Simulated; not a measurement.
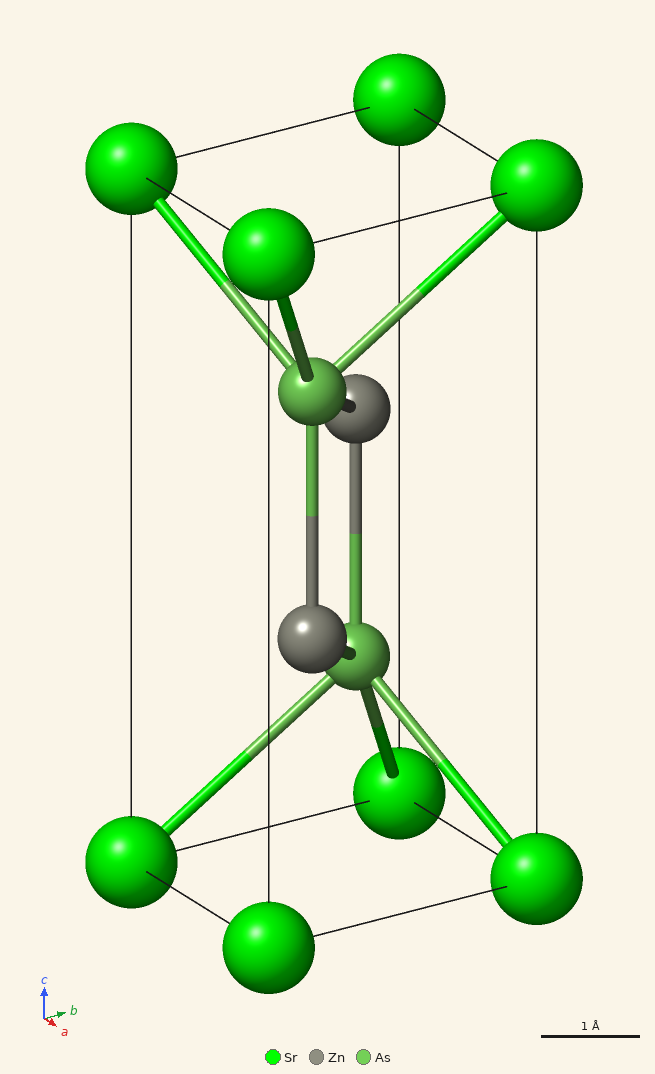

Structure drawing (ball-and-stick), viewed slightly off an axis. The simulation cell is drawn as a box.

The calculation's input:
```yaml
crystal:
  lattice:
    - [4.2145913779, 0.0, 0.0]
    - [-2.1072956889, 3.6499431999, 0.0]
    - [0.0, 0.0, 7.2689521857]
  atoms:
    - { symbol: Sr, position: [0.0, 0.0, 0.0] }
    - { symbol: Zn, position: [0.6666666667, 0.3333333333, 0.3714111174] }
    - { symbol: Zn, position: [0.3333333333, 0.6666666667, 0.6285888826] }
    - { symbol: As, position: [0.6666666667, 0.3333333333, 0.7278931242] }
    - { symbol: As, position: [0.3333333333, 0.6666666667, 0.2721068758] }
basis:
  ecutwfc: 500
kpoints:
  mp_grid: { grid: [6, 6, 4] }
  band_path:
    path:
      - [[0.0, 0.0, 0.0], [0.5, 0.0, 0.0], [0.33333333, 0.33333333, 0.0], [0.0, 0.0, 0.0], [0.0, 0.0, 0.5], [0.5, 0.0, 0.5], [0.33333333, 0.33333333, 0.5], [0.0, 0.0, 0.5]]
      - [[0.5, 0.0, 0.5], [0.5, 0.0, 0.0]]
      - [[0.33333333, 0.33333333, 0.5], [0.33333333, 0.33333333, 0.0]]
    npoints: 14
hamiltonian:
  xc: r2scan
scf:
  occupations: { method: gaussian, width: 0.02 }
  n_extra_bands: 12
output:
  forces: true
  stress: true
  eigenvalues: true
  populations: true
  dos: { projected: true, de: 0.02, nscf_kmesh: { grid: [9, 9, 6] } }
  bader: true
  write_density: true
  write_potential: true
  elf: true
  volumetric_format: npy
```
Run as:
```sh
dft run input.yaml --threads 2 --pin off --max-ram 5120MiB --backend cpu --events-out ev --progress --plain --runs-dir out
```

Results below were computed with DFT r2SCAN, scalar-relativistic, plane waves, PAW; the settings were a basis cut at 500 eV, a 6×6×4 sampling of the Brillouin zone, Gaussian smearing of 0.02 eV, no spin polarisation.

> How are the electrons shared out in a Bader analysis?

Sr +1.43 e; Zn +0.56 e; As -1.28 e.

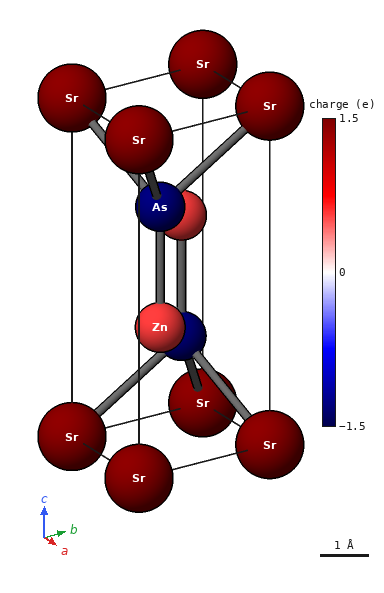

The atoms coloured by those charges.

Origin of the cell: a structure listed in the Materials Project. Earlier steps of the study, as a rule a relaxation of our own, may have changed the cell and positions, so they can lie some per cent off the listed ones. It went into a calculation with the program.

The r2SCAN single point behind this (5 atoms in its input) needed 25 s of wall time on 2 threads of AMD EPYC 9R45 (Zen 5), with a peak memory of 0.89 GiB. The host was shared, so the time is rough. The program was a development build.
